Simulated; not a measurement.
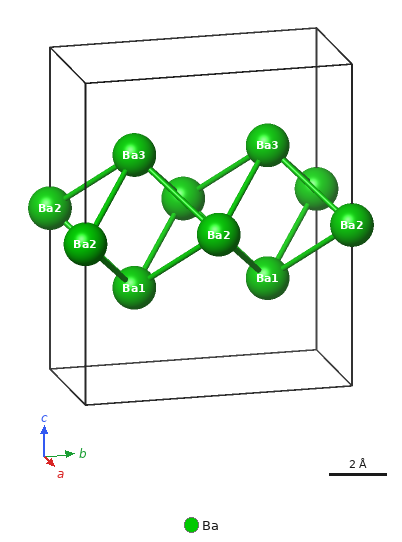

Figure 1. The structure as given in the input (ball-and-stick view of the 1 × 2 repeat of the cell, with the vacuum cut short, seen slightly off an axis; atoms are numbered from 1 in the order of the input). An atom can appear more than once, as a periodic image. Near neighbours in the periodic cell (some may lie outside the picture): Ba has 4 Ba at 4.26 Å; Ba has 8 Ba at 4.26 Å.

## Geometry relaxation of Ba

System: Ba (slab, 3 atoms in the cell).
Method: DFT PBE+D3(BJ), scalar-relativistic, plane waves, PAW, no spin polarisation.

The structure derives from an entry of the Crystallography Open Database. The input holds or restrains some coordinates. It belongs to a series of runs on one base structure; here: clean slab, lower half held. Figures and captions count atoms from 1; the log counts them from 0 in places.

**What the program printed**
```
Engine: dft, aarch64-unknown-linux-gnu
Pseudopotentials: kind: paw
Pseudopotential: Ba, paw, valence charge 10, recommended cutoff 420 eV (normal), Ba.paw
Functional definition: PBE
  parameter kappa = 0.804
  parameter beta = 0.06672455060314922
  exchange = pbe_x(kappa = kappa, mu = beta*pi^2/3)
  correlation = pbe_c(beta = beta)
Crystal: 3 atoms, lattice volume = 529.693 Å³
Basis set: ecut = 420 eV, 10365 PW (Γ), exchange–correlation on 72×72×300 points (8 copies of the dense FFT grid, shifted against one another)
Bands: 19, of which v1, the nominal top of the filled ones, is band 15 counted from 1 (14 counted from 0)
Symmetry: 8 space group operations
k-points: 10 of 36
Non-local potential: Ba, projectors of the file, l = 0: 3, l = 1: 2, l = 2: 2, l = 3: 2
PAW form: soft (Blöchl's): semilocal exchange-correlation on the pseudo side does not see the compensation charge
PAW one-centre angular grid: Ba, 194 points (default); XC on 64 Gauss nodes
Initial density: superposition of atomic densities (neutral atoms: chi_scale 0, normalization atom), corrected by the library's trained network
Initial wavefunctions: pseudopotential atomic-orbital guess
Functional: x = pbe(κ = 0.804, μ = 0.2195149727645171), c = pbe(β = 0.06672455060314922)
SCF iter   1: F=—  HF=-17848.036772 eV  |F-HF|=—  |Δ(HF+E_count)|=         —  Δρ=1.17e-3  dr2=3.24e-2  ethr=1.77e-3  p=0.000 e·Å  D=3.14e-14 V/Å  ΔV_dip=-0.00 eV  dr2_dipole=9.00e-10  V_vac-E_F(+/−)=2.22/2.22 eV  ⟨swp⟩=14.1  Hψ=1604  notcnv=0
efield: sawtooth ramp at fractional position 0.9800 (placed from the atoms, in the widest stretch of the axis that holds none; the zero of the levels goes with the place), width 0.0400; the density the first Hamiltonian is built on has a dipole p = 0.000 e·Å; the dipole correction subtracts the counter field D = 3.14e-14 V/Å, which shifts the + side's vacuum level by -0.00 eV against the − side's; the planar-averaged density in the ramp window peaks in size at 1.3e-5 e/Å³
preconditioner: auto → LDOS  [insulator: Δε(μ)=0.148 eV  Ē_g=1.268 eV  σ=0.100 eV  W_gap=0.70  n_scr=38 (ndim 8)  ℏωp=4.0 eV  f_vac=0.540  D(μ)=2.66/eV (n_scr^D=6)  ε∞_Penn≈10.7  β→1.0]
SCF iter   2: F=—  HF=-17848.032243 eV  |F-HF|=—  |Δ(HF+E_count)|=   4.53e-3  Δρ=3.98e-4  dr2=1.26e-3  ethr=1.08e-4  p=0.000 e·Å  D=4.92e-7 V/Å  ΔV_dip=-0.00 eV  dr2_dipole=6.87e-8  V_vac-E_F(+/−)=2.33/2.33 eV  ⟨swp⟩=2.5  Hψ=401  notcnv=0
SCF iter   3: F=—  HF=-17848.032631 eV  |F-HF|=—  |Δ(HF+E_count)|=   3.88e-4  Δρ=1.40e-4  dr2=3.30e-4  ethr=4.19e-6  p=0.000 e·Å  D=3.54e-5 V/Å  ΔV_dip=-0.00 eV  dr2_dipole=2.55e-7  V_vac-E_F(+/−)=2.33/2.33 eV  ⟨swp⟩=2.2  Hψ=316  notcnv=0
SCF iter   4: F=—  HF=-17848.032586 eV  |F-HF|=—  |Δ(HF+E_count)|=   4.53e-5  Δρ=5.40e-5  dr2=4.16e-5  ethr=1.10e-6  p=-0.000 e·Å  D=-7.14e-6 V/Å  ΔV_dip=0.00 eV  dr2_dipole=5.80e-9  V_vac-E_F(+/−)=2.34/2.34 eV  ⟨swp⟩=2.0  Hψ=310  notcnv=0
iter 5 did not close the SCF: its close was put off for the readings that it lacked (scf_convergence_deferred on its scf_iter line)
SCF iter   5: F=-17848.032584 eV  HF=-17848.032586 eV  |F-HF|=1.33e-6  |Δ(HF+E_count)|=   1.61e-7  Δρ=1.57e-5  dr2=3.11e-6  ethr=1.39e-7  p=-0.000 e·Å  D=-7.35e-7 V/Å  ΔV_dip=0.00 eV  dr2_dipole=3.07e-10  V_vac-E_F(+/−)=2.34/2.34 eV  ⟨swp⟩=2.0  Hψ=312  notcnv=0
SCF iter   6: F=-17848.032586 eV  HF=-17848.032586 eV  |F-HF|=8.37e-9  |Δ(HF+E_count)|=   1.26e-8  Δρ=2.75e-6  dr2=9.09e-8  ethr=1.04e-8  p=0.000 e·Å  D=8.02e-7 V/Å  ΔV_dip=-0.00 eV  dr2_dipole=1.04e-10  V_vac-E_F(+/−)=2.34/2.34 eV  ⟨swp⟩=13.1  Hψ=1881  notcnv=0
SCF 1 converged in 6 iterations: F = -17848.032586 eV  dr2 = 9.09e-8
  greatest PAW one-centre occupation: 0.959 electrons in one spin orbital (limit 2), on the Ba atom at site 2 (counted from 0), in its partial waves of l = 0
relax step   1: F+E_penalty+E_count = -17848.03258576 eV  Δ(F+E_penalty+E_count) = +0.000e0 eV  max|allowed force component| = 2.168e-2 eV/Å  Δτ_max = 0.0000 Å  (6 SCF iters, dr2 threshold 2.25e-5 eV, accepted)
Initial density: handed on by an earlier stage of this run
Initial wavefunctions: those handed on with the density
iter 1 solved again at ethr=3.04e-10 eV; its pass at ethr=3.10e-3 eV (dr2=9.12e-8 eV) is discarded
SCF iter   1: F=—  HF=-17848.032585 eV  |F-HF|=—  |Δ(HF+E_count)|=         —  Δρ=2.76e-6  dr2=9.12e-8  ethr=3.04e-10  p=0.000 e·Å  D=8.02e-7 V/Å  ΔV_dip=-0.00 eV  dr2_dipole=1.03e-10  V_vac-E_F(+/−)=2.34/2.34 eV  ⟨swp⟩=1.0  Hψ=620  notcnv=0
efield: sawtooth ramp at fractional position 0.9800 (handed on by an earlier solve), width 0.0400; the density the first Hamiltonian is built on has a dipole p = 0.000 e·Å; the dipole correction subtracts the counter field D = 8.02e-7 V/Å, which shifts the + side's vacuum level by -0.00 eV against the − side's; the planar-averaged density in the ramp window peaks in size at 1.1e-6 e/Å³
preconditioner: auto → LDOS  [insulator: Δε(μ)=0.123 eV  Ē_g=1.251 eV  σ=0.100 eV  W_gap=0.60  n_scr=38 (ndim 8)  ℏωp=4.0 eV  f_vac=0.532  D(μ)=3.15/eV (n_scr^D=6)  ε∞_Penn≈11.0  β→1.0]
SCF iter   2: F=-17848.032586 eV  HF=-17848.032586 eV  |F-HF|=4.63e-9  |Δ(HF+E_count)|=   5.85e-7  Δρ=9.61e-7  dr2=1.27e-8  ethr=3.04e-10  p=-0.000 e·Å  D=-3.40e-7 V/Å  ΔV_dip=0.00 eV  dr2_dipole=2.46e-11  V_vac-E_F(+/−)=2.34/2.34 eV  ⟨swp⟩=10.3  Hψ=1312  notcnv=0
SCF 2 converged in 2 iterations: F = -17848.032586 eV  dr2 = 1.27e-8
  greatest PAW one-centre occupation: 0.959 electrons in one spin orbital (limit 2), on the Ba atom at site 0 (counted from 0), in its partial waves of l = 0
relax step   2: F+E_penalty+E_count = -17848.03258577 eV  Δ(F+E_penalty+E_count) = -1.315e-8 eV  max|allowed force component| = 2.167e-2 eV/Å  Δτ_max = 0.0000 Å  (2 SCF iters, accepted)
```

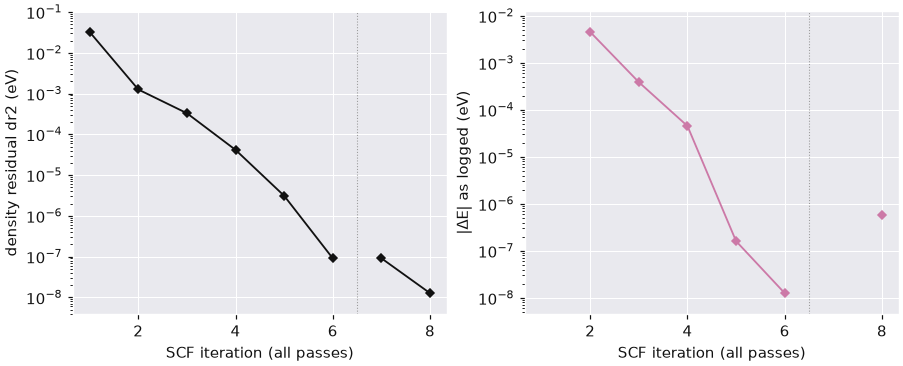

Figure 2. Convergence of the self-consistent field: density residual dr2 and size of the energy change against the SCF iteration. The dotted lines part the SCF passes of the relaxation: geometry steps, rejected trials and re-solves on a re-selected basis. The passes take 6 and 2 iterations.

```
WARN: The output density's exchange-correlation potential varies sharply where the density is thin. Do not read a vacuum level from v_tot or v_xc, or from such a field of the output density. On a cell that repeats whose density bears no net charge and no dipole along the vacuum's axis use v_es (v_loc + v_h of the components); under efield.dipole_correction with no amplitude use v_es + v_field, which holds any external_charges[].barrier, or the levels of the report's work_function block, which leave it out; under a non-zero efield.amplitude the vacuum is tilted and has no level; on a cell that repeats and bears such a dipole with no correction it is tilted too, and efield.dipole_correction with no amplitude gives each side of its ramp a level where efield: is served; in a cell that repeats whose density bears a net charge (total_charge, or a fill off its count) it is curved and has none; of a slab under crystal.periodic whose density bears no net charge use v_es, which has a level on each side, short of where the two are joined; of another it falls or rises all the way out and has none; of a slab beside external_charges read slab_vacuum_level instead, which it has where they leave it neutral. The grid or the basis barely resolves most such structure, and the values can differ between equally converged runs; as a rule a tighter scf.convergence.dr2_threshold does not remove it. Where the density itself ripples (under the LDA too) a higher basis.ecutwfc lessens it. The files hold the spikes' plane waves up to the density's cutoff. Files: v_tot_of_output_density and the like, and their columns of v_z.tsv (output.write_potential); v_xc_of_output_density and the like, and their columns of v_comp_z.tsv (output.write_potential_components). Measured: with its Gaussian average of σ = 0.25 Å subtracted twice, the exchange-correlation potential is over 0.1 eV at 3853 of the grid points where the equally averaged density (valence and model cores) is under 1e-3 e/Å³, and 0.770 eV at the most among them, at an averaged density of 2.6e-7 e/Å³. The input density's (outcome.potential() and, of a run that writes arrays, v_tot and v_xc) is over 0.1 eV, so measured, at 2054 points of its own thin density, 1.05 eV at the most. See output.write_potential in the manual, Limitations
SCF converged after 2 iterations
Free energy (F): -17848.032586 eV
Harris-Foulkes:  -17848.032586 eV  (|F-HF|=4.63e-9)
Internal energy: -17848.016852 eV  (E = F + TS)
E sigma→0 (E₀):  -17848.024719 eV
Entropy (-TS):   -0.015733 eV (-5.244 meV/atom)
Fermi energy:    0.684549 eV
Dipole field:    D = 0.000004 V/Å  (p = 0.000011 e·Å, saw-weighted, corrected)
Work function:   Φ+ = 2.3380 eV   Φ− = 2.3381 eV
Levels:          The Fermi level and band energies are counted from a zero that moves with the ramp; work functions are not
--- Per-component energies (eV) ---
  E_band       = -416.224199
  E_kinetic    = 497.678248
  E_local      = -6701.089959  (includes V_loc(G=0)·N_el)
  E_nonlocal   = 171.260756
  E_hartree    = 3061.028482
  E_xc         = -498.143215
  E_vxc        = -398.858042  (∫ρ·V_xc dr)
  E_paw        = -15677.447549  (= ΣΔE_a)
  E_vpaw       = -107.270207  (= ΣTr[D̂ρ^β])
  E_aug_tail   = -0.000005  (compensation charges beyond the density's cutoff)
  E_efield     = 0.000000  (sawtooth field / dipole correction)
  E_vefield    = 0.000000  (∫n·V_field dr)
  E_ewald      = 1299.069446
  E_disp       = -0.373056  (pairwise vdW)
  E_smearing   = -0.015733  (= −TS)
  E_closure    = 0.000000  (closes the sum)
  Σ components = -17848.032586   (vs F -17848.032586, Δ=0.00e0)
--- Forces (eV/Å), atoms counted from 1 ---
  atom   1  Ba    -0.00000000     0.00000000    -0.02167772
  atom   2  Ba     0.00000000    -0.00000000     0.00000143
  atom   3  Ba     0.00000000     0.00000000     0.02167485
  max |Σ_I F_I| component: 1.44e-6 eV/Å
--- Band table (eV; the first three rows and the last of 10) ---
  k-point 0: bands = ["-28.7131", "-28.7101", "-27.9444", "-13.9352", "-13.9122", "-13.8282", "-13.8282", "-13.8038", "-13.8038", "-13.2114", "-13.0458", "-13.0458", "-1.6863", "-0.6580", "0.1843", "0.3104", "1.1582", "1.2739", "1.5340"]
  k-point 1: bands = ["-28.7119", "-28.7092", "-27.9438", "-13.9437", "-13.9077", "-13.8455", "-13.8374", "-13.8212", "-13.8016", "-13.2002", "-13.0672", "-13.0496", "-1.4356", "-0.4891", "0.2733", "0.4941", "1.1738", "1.2843", "1.6463"]
  k-point 2: bands = ["-28.7095", "-28.7074", "-27.9427", "-13.9597", "-13.9174", "-13.8821", "-13.8812", "-13.8071", "-13.7973", "-13.1819", "-13.1072", "-13.0573", "-0.7858", "-0.1698", "0.2847", "0.8615", "1.2113", "1.3660", "1.8105"]
  k-point 9: bands = ["-28.7047", "-28.7029", "-27.9382", "-13.9343", "-13.9343", "-13.9176", "-13.8883", "-13.8883", "-13.8717", "-13.2190", "-13.1140", "-13.1140", "0.1677", "0.2481", "0.8923", "1.1540", "1.1540", "1.3297", "1.3297"]
--- Relaxed structure (2 steps of the walk, 2 accepted, 0 SCFs on fresh bases) ---
  F+E_penalty+E_count = -17848.03258577 eV   max|allowed force component| = 2.167e-2 eV/Å
  atoms:
    - { symbol: Ba, position: [0.5, 0.5, 0.38784094570000005] }
    - { symbol: Ba, position: [0.0, 0.0, 0.5000000000000001] }
    - { symbol: Ba, position: [0.5, 0.5, 0.6121590543000001] }
```

**Trajectory as extended XYZ (Å, eV, eV/Å), 2 frames, from step=1 to step=2**
```
3
Lattice="4.9162 0.0000 0.0000 0.0000 4.9162 0.0000 0.0000 0.0000 21.9162" Properties=species:S:1:pos:R:3:forces:R:3 step=1 energy=-17848.03259
Ba    2.4581    2.4581    8.5000    0.0000   0.0000  -0.0217
Ba    0.0000    0.0000   10.9581    0.0000   0.0000   0.0000
Ba    2.4581    2.4581   13.4162    0.0000   0.0000   0.0217
3
Lattice="4.9162 0.0000 0.0000 0.0000 4.9162 0.0000 0.0000 0.0000 21.9162" Properties=species:S:1:pos:R:3:forces:R:3 step=2 energy=-17848.03259
Ba    2.4581    2.4581    8.5000    0.0000   0.0000  -0.0217
Ba    0.0000    0.0000   10.9581    0.0000   0.0000   0.0000
Ba    2.4581    2.4581   13.4162    0.0000   0.0000   0.0217
```

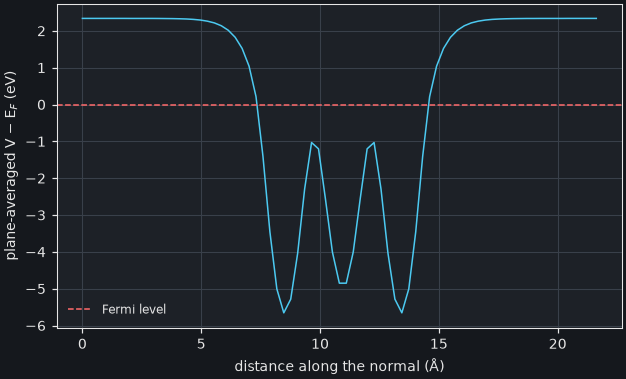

Figure 3. Plane average of the electrostatic potential energy of an electron across the cell, from the Fermi level. The vacuum level lies 2.34 eV above the Fermi level.

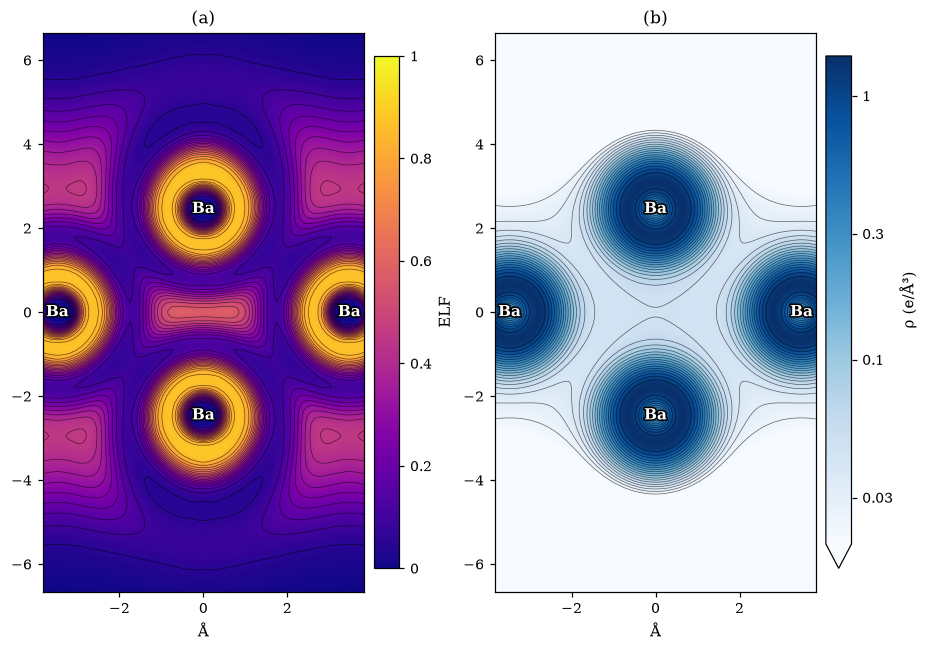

Figure 4. (a) ELF; (b) valence electron density on the (11̄0) plane of the calculation cell, a cut from vacuum to vacuum. Ba–Ba (4.26 Å): the density is about 0.04 e/Å³ at the midpoint; the ELF is about 0.10 at the midpoint (no shared electron pair). The density dies away to nearly zero in the vacuum. The strong features right at Ba lie inside the PAW spheres (semicore, d or f shells) and say nothing about bonding. In a PAW calculation such maps are meaningful between the atoms, not at the nuclei.

This output came from the following input.

**Input**
```yaml
crystal:
  lattice:
    - [4.9162006832, 0.0, 0.0]
    - [0.0, 4.9162006832, 0.0]
    - [0.0, 0.0, 21.9162006832]
  atoms:
    - { symbol: Ba, position: [0.5, 0.5, 0.3878409457] }
    - { symbol: Ba, position: [0.0, 0.0, 0.5] }
    - { symbol: Ba, position: [0.5, 0.5, 0.6121590543] }
basis:
  ecutwfc: 420
kpoints:
  mp_grid: { grid: [6, 6, 1] }
hamiltonian:
  xc: pbe
  dispersion: d3bj
scf:
  occupations: { method: gaussian, width: 0.1 }
output:
  forces: true
  eigenvalues: true
  write_density: true
  write_potential: true
  elf: true
  volumetric_format: npy
relax:
  adjacent_minimum: "off"
  f_tol: 0.03
  max_steps: 70
  constraints: [{ sites: [0] }]
efield:
  axis: 3
  dipole_correction: true
  ramp_width: 0.04
```

Run as:
```bash
dft run input.yaml --threads 1 --pin off --max-ram 2560MiB --backend cpu --events-out ev --progress --plain --runs-dir out
```

**Summary**

- outcome: converged under the restraints of the input
- electrons treated: 30
- free energy: −17848.0326 eV
- work function, top face: 2.34 eV
- work function, bottom face: 2.34 eV
- Fermi energy: 0.685 eV
- gap on the k-point mesh: none (metallic)
- final volume: 529.69 Å³
- work function (upper face): 2.34 eV
- largest force (length of the vector) at the end, held atoms and coordinates included: 0.022 eV/Å
- hardware: 1 thread of Arm Neoverse V2, 256 GiB of memory available, shared host
- wall time: 22 s
- peak memory: 0.52 GiB

**Remarks**

The program warns: the exchange-correlation potential is rough where the density is thin.
